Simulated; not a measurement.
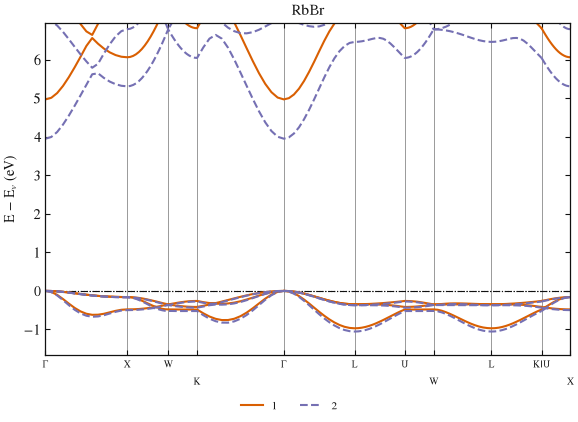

Band structures of rocksalt RbBr, space group Fm-3m (No. 225), 2 atoms in the primitive cell (cubic a = 6.854 Å), by two methods on the same cell. Each is counted from its own valence-band top.

> Which curve is which? The methods: r2SCAN, LDA.

1 is r2SCAN; 2 is LDA. r2SCAN gives a gap of 4.97 eV along the path and LDA gives a gap of 3.95 eV along the path.

Settings. r2SCAN: built-in PAW, no spin polarisation, no spin-orbit coupling, 7×7×7 k mesh, 500 eV cutoff, Fermi-Dirac smearing of 0.05 eV. LDA: built-in PAW, no spin polarisation, no spin-orbit coupling, 7×7×7 k mesh, 420 eV cutoff, Fermi-Dirac smearing of 0.05 eV.

Spin-orbit coupling is left out, which matters for Br. The PAW data sets were made with another functional. LDA, GGA and most meta-GGA functionals understate gaps.

Time and hardware: of two timed runs behind this (inputs of 2 atoms), the shorter took 2.8 s of wall time and the longer 7.6 s, on 1 to 2 threads of Intel Xeon 6975P-C (Granite Rapids) or Intel Xeon at 2.3 GHz. The hosts were shared with other jobs. The program was a development build.
